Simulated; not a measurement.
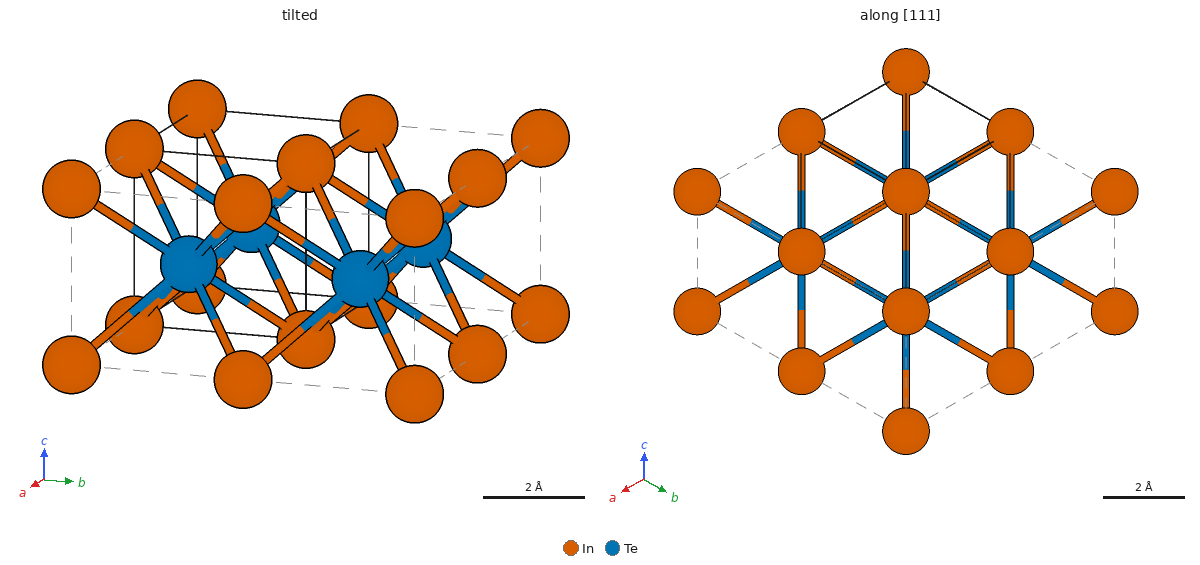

The image is a ball-and-stick drawing of a crystal, viewed slightly off an axis and along [111]. The unit cell (solid box) is repeated to 2×2×1 cells.

What can be read from this drawing?

- Its composition is InTe.
- Strictly the space group is P4/mmm (No. 123, within 0.01 Å). It is a distorted form of a primitive cubic structure, space group Pm-3m (No. 221) within 0.25 Å: caesium chloride (CsCl, B2) type.
- The cell comprises 1 formula unit: 1 In, 1 Te.
- Each In atom has eight Te in a cubic arrangement at about 3.1 Å around it. About every Te there are eight In in a cubic arrangement at about 3.1 Å.
- The bonds build a three-dimensional framework.

The cell started as a structure as deposited in the Crystallography Open Database. The cell was then strained or its atoms displaced on purpose. It went into a calculation with the program.

At this level of theory the cell isn't at rest (compressed, at 7 GPa), so its distances can differ from those at equilibrium, the more so the softer the solid.

The run behind this (2 atoms in its input) took 12 s on one thread of Arm Neoverse V2, with a peak memory of 0.56 GiB. The command was `dft run input.yaml --threads 1 --pin off --max-ram 3072MiB --backend cpu --events-out ev --progress --plain --runs-dir out`. The host was shared, so the time is rough. The program was a development build.
